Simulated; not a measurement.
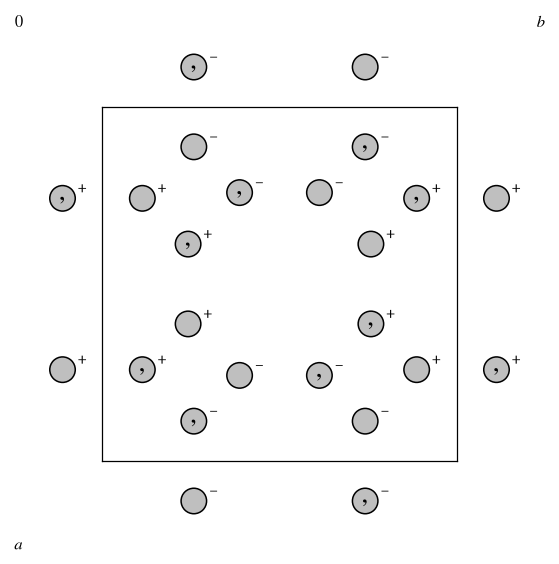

General positions of a space group, projected down c, computed from the operations of a computed or model structure of composition BiBrO.

A circle is a general position, a comma marks the mirror image, + and − with a fraction give the height (along the projection axis: ½+ is ½ plus the coordinate, − is its negative), and a split circle stands for two positions above each other.

Q: Give the Hermann–Mauguin symbol and number.

A: No. 129, P4/nmm, origin choice 1; primitive tetragonal, point group 4/mmm, 16 general positions a cell.

Q: Write the general positions (in any order).

A: x, y, z; −y+1/2, x+1/2, z; −x, −y, z; y+1/2, −x+1/2, z; x+1/2, −y+1/2, −z; −y, −x, −z; −x+1/2, y+1/2, −z; y, x, −z; −x+1/2, −y+1/2, −z; y, −x, −z; x+1/2, y+1/2, −z; −y, x, −z; −x, y, z; y+1/2, x+1/2, z; x, −y, z; −y+1/2, −x+1/2, z

The PBE single point behind this (6 atoms in its input) took 27 s of wall time on one thread (processor not recorded). The program was a development build.
